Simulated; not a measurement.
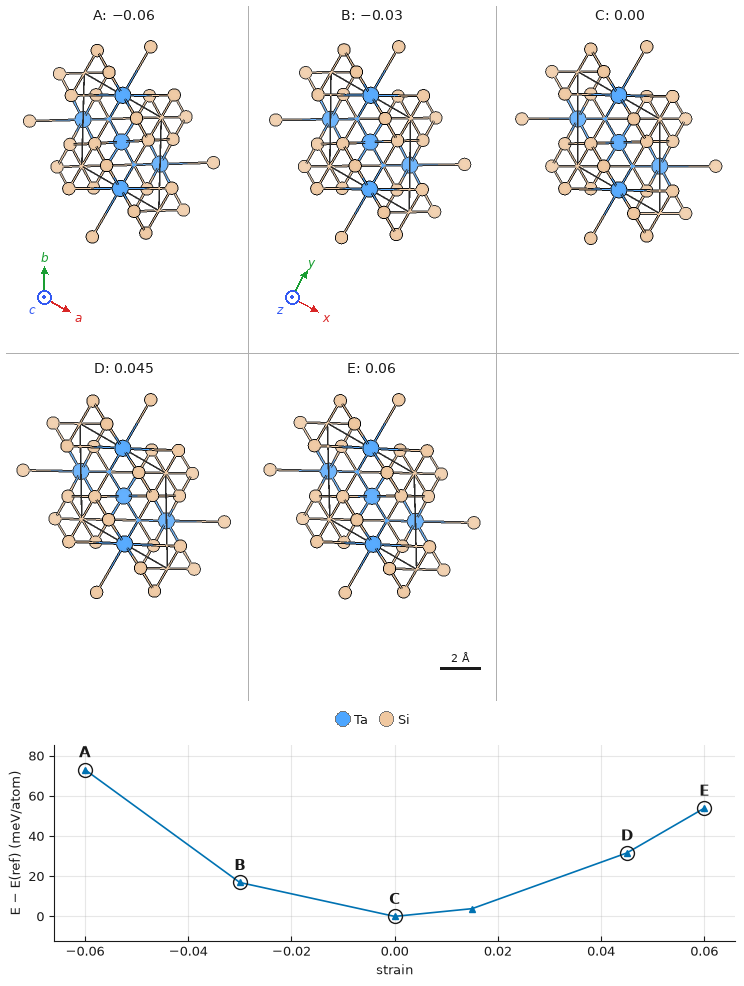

A scan of a crystal of TaSi$_{2}$ (P6_422): the cell is strained along x alone, with the atoms kept at their fractional coordinates. x, y and z are the Cartesian axes of the input. The lettered frames are marked on the plot. Style: ball-and-stick. Shown: the cell of the calculation, along the c axis.

The calculation used DFT r2SCAN, scalar-relativistic, plane waves, PAW. Set-up: plane-wave cutoff 500 eV; k-point mesh 12 × 12 × 6; occupations gaussian; smearing width 0.15 eV; no spin polarisation. Energies (free energies at the smearing named) are counted from the relaxed crystal.

Q: What does the scan show?

A: Of the computed points the lowest is at the strain 0.00, 0.0 meV/atom. The distortion takes the space group from P6_422 to C222. At the strain −0.06 the cell of the drawing goes a 4.780 → 4.493 Å, b 4.780 → 4.710 Å, γ 120.0° → 118.5°.

The computed points:

| strain | E − E(ref) (meV/atom) |
| --- | --- |
| −0.060 | 73.1 |
| −0.030 | 16.9 |
| 0.000 | 0.0 |
| 0.015 | 3.8 |
| 0.045 | 31.6 |
| 0.060 | 53.9 |

Run times: 6 of the runs behind this (r2SCAN single point; inputs of 9 atoms) took 41 s to 3.4 min of wall time each (median 2.5 min), on 2 threads of Arm Neoverse N1 or Intel Xeon Platinum 8259CL (Skylake/Cascade Lake). The hosts were shared, and the program was a development build.
